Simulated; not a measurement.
System: a (110) slab cut from Mo (Im-3m), of composition Mo$_{4}$H (not the bulk's), ended by Mo planes, 5 atoms in the cell. Starting structure of the relaxation:

```xyz
5
Lattice="2.7101 0.0000 0.0000 -0.9034 2.5551 0.0000 0.0000 0.0000 25.6383" Properties=species:S:1:pos:R:3 pbc="T T T"
Mo    0.9034    1.2775    8.5000
Mo    0.0000    0.0000   10.7128
Mo    0.9034    1.2775   12.9261
Mo    0.0000    0.0000   15.0422
H     0.4517    2.5551   16.3022
```

Level of theory: DFT PBEsol, scalar-relativistic, plane waves, PAW, no spin polarisation, 11×11×1 k mesh, Gaussian smearing of 0.1 eV.

What does the potential across the slab give for the work function?

The work function is 5.21 eV at the right face and 4.75 eV at the left. The vacuum level is 0.46 eV higher at the right than at the left, so the slab carries a dipole along its normal; the ramp in the vacuum, at or near the edge of the plot, is the dipole correction that keeps each side flat. The outermost atoms are 7.9 Å apart, which leaves 17.7 Å of vacuum in a cell 25.6 Å high.

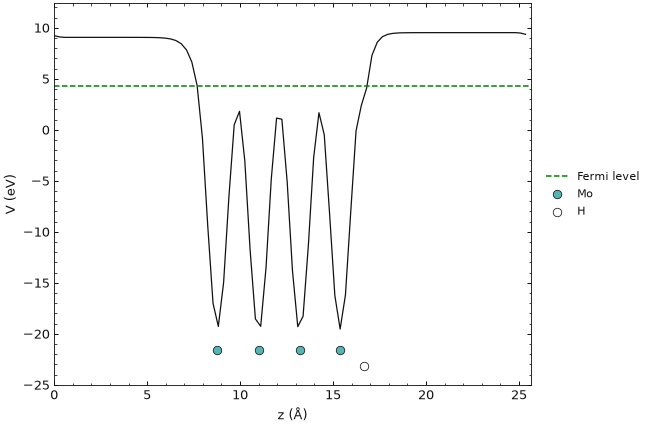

Plane-averaged electrostatic potential energy of an electron across the slab; circles at the bottom mark the heights of the atoms (positions after relaxation).

Run time: the PBEsol relaxation behind this (5 atoms in its input) took 25 s of wall time on 2 threads of AMD EPYC 9R45 (Zen 5), with a peak memory of 0.65 GiB. Command: `dft run input.yaml --threads 2 --pin off --max-ram 5120MiB --backend cpu --events-out ev --progress --plain --runs-dir out`. The host was shared, so the time is rough. The program was a development build.
